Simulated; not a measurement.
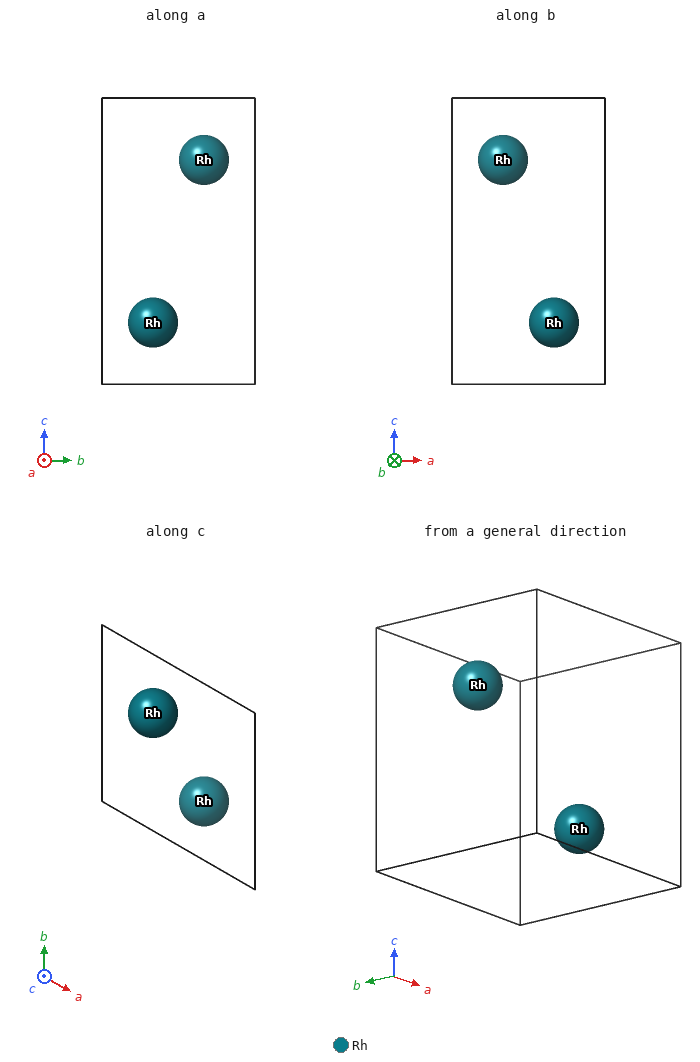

Crystal structure, ball-and-stick style, seen along the a axis, along the b axis, along the c axis and from a general direction. The frame is the conventional unit cell; atoms at its boundary are shown with their periodic copies.

Contacts drawn as bonds: Rh–Rh up to 2.78 Å (cut-off distances).

How many atoms count towards one cell?

2 (rhodium), counting shared atoms by their share.

Lattice type?

Primitive hexagonal lattice; the crystal system is trigonal.

State the space group and its number.

P-3m1 (No. 164), with Rh on 2d.

The cell started as a structure listed in the Materials Project. The cell was then strained or its atoms displaced on purpose. It was run through an electronic-structure code as a DFT input.

At this level of theory the run's own cell isn't at rest (force components up to 2.9 eV/Å), so its distances can differ from those at equilibrium, the more so the softer the solid.

Timing: the PBEsol single point behind this (2 atoms in its input) took 16 s (wall time) on one thread of Intel Xeon at 2.7 GHz, with a peak memory of 0.46 GiB. The host was shared, so the time is rough. The program was a development build.
